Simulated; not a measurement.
# ScBi (Fm-3m): breakdown of dispersion, smearing and cutoff terms, by script

Wanted for ScBi (Fm-3m): a breakdown of dispersion, smearing and cutoff terms.

Computed with an electronic-structure code through its Python package. The levels of theory stand in the script.

## 1. The structure

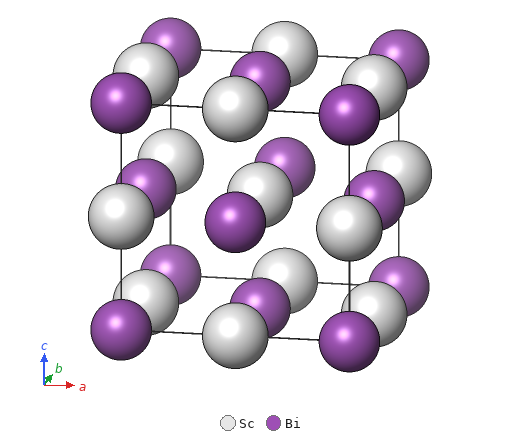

The structure that the script starts from, seen slightly off an axis (scandium white, bismuth purple). The cell is the conventional one. Atoms on cell faces are repeated.

The script holds or builds the structure itself.

## 2. Script

Contents of terms_scbi.py:

```python
import warnings

import dft as az
from ase import Atoms

SETTINGS = {
    "sigma": 0.1,
}


def main() -> None:
    warnings.simplefilter("ignore", az.DeckWarning)

    atoms = Atoms(
        ["Sc", "Bi"],
        scaled_positions=[
            (0.5, 0.5, 0.5),
            (0.0, 0.0, 0.0),
        ],
        cell=[
            (0.0, 3.012097, 3.012097),
            (3.012097, 0.0, 3.012097),
            (3.012097, 3.012097, 0.0),
        ],
        pbc=True,
    )
    xtal = az.Crystal.from_ase(atoms)

    setup = xtal.calculation()
    setup = setup.kpoints(9, center="gamma").occupations(az.OccupationsMethod.FERMI_DIRAC, width=SETTINGS["sigma"])
    with_term = setup.functional("pbesol", dispersion="d3bj").basis(420).cutoff_correction(670).run().report
    without = setup.functional("pbesol").basis(420).run().report
    finer = setup.functional("pbesol").basis(670).run().report
    removed = az.free_energy_without(with_term, az.EnergyTerm.DISPERSION)
    print(f"dispersion term            {with_term['components']['e_disp']:.5f} eV")
    print(f"F less dispersion          {removed:.5f} eV, run without it {without['free_energy_ev']:.5f} eV")
    print(f"F less smearing term       {az.free_energy_without(without, az.EnergyTerm.SMEARING):.5f} eV")
    print(f"estimated gain to 670 eV   {with_term['cutoff_correction']['energy_ev']:.5f} eV, found {finer['free_energy_ev'] - without['free_energy_ev']:.5f} eV")


if __name__ == "__main__":
    main()
```

## 3. What the engine is handed

The package turns the script's settings into the engine's input (first run):

```yaml
crystal:
  lattice:
    - [0.0, 3.012097, 3.012097]
    - [3.012097, 0.0, 3.012097]
    - [3.012097, 3.012097, 0.0]
  atoms:
    - { symbol: Sc, position: [0.5, 0.5, 0.5] }
    - { symbol: Bi, position: [0.0, 0.0, 0.0] }
basis:
  ecutwfc: 420.0
kpoints:
  mp_grid:
    grid: [9, 9, 9]
    shift: [0.0, 0.0, 0.0]
hamiltonian:
  xc: pbesol
  dispersion: d3bj
scf:
  occupations:
    method: fermi_dirac
    width: 0.1
output:
  cutoff_correction: 670.0
```

## 4. Launch

Launch:

```console
$ python terms_scbi.py
```

The program printed:

```text
dispersion term            -0.93610 eV
F less dispersion          -14354.83276 eV, run without it -14354.83276 eV
F less smearing term       -14354.81831 eV
estimated gain to 670 eV   -0.00192 eV, found -0.00192 eV
```

Run time: 5 s. Hardware: 1 thread of Arm Neoverse V2, shared host; peak memory 0.39 GiB.

## 5. Inputs of later runs

The engine's inputs for the other runs:

Run 2, against run 1:

```diff
@@ -17 +16,0 @@
-  dispersion: d3bj
@@ -22,2 +20,0 @@
-output:
-  cutoff_correction: 670.0
```

Run 3, against run 1:

```diff
@@ -10 +10 @@
-  ecutwfc: 420.0
+  ecutwfc: 670.0
@@ -17 +16,0 @@
-  dispersion: d3bj
@@ -22,2 +20,0 @@
-output:
-  cutoff_correction: 670.0
```

## 6. What each run gave

From the records of these 3 runs:

| run | cutoff (eV) | dispersion | energy (eV/atom) | SCF cycles | CPU time (s) |
| --- | --- | --- | --- | --- | --- |
| 1 | 420 | d3bj | -7177.8844 | 6 | 1.4 |
| 2 | 420 | not set | -7177.4164 | 6 | 0.96 |
| 3 | 670 | not set | -7177.4173 | 6 | 1.9 |

Energies are free energies F = E - TS of the smeared occupations. 

## 7. Results

```
       quantity        value
dispersion term  -0.93610 eV
  runs compared            3
```

**Reading.** All 3 runs converged. What to keep in mind:
- The run is spin-unpolarised.
- The mesh is modest for a metal, so energies can be off by several to tens of meV an atom and pressures by half a GPa or more; differences at equal mesh fare better.
- Spin-orbit coupling, which matters for elements this heavy, is left out.
- The structure comes from a database of computed cells and needn't be a stable or known phase.
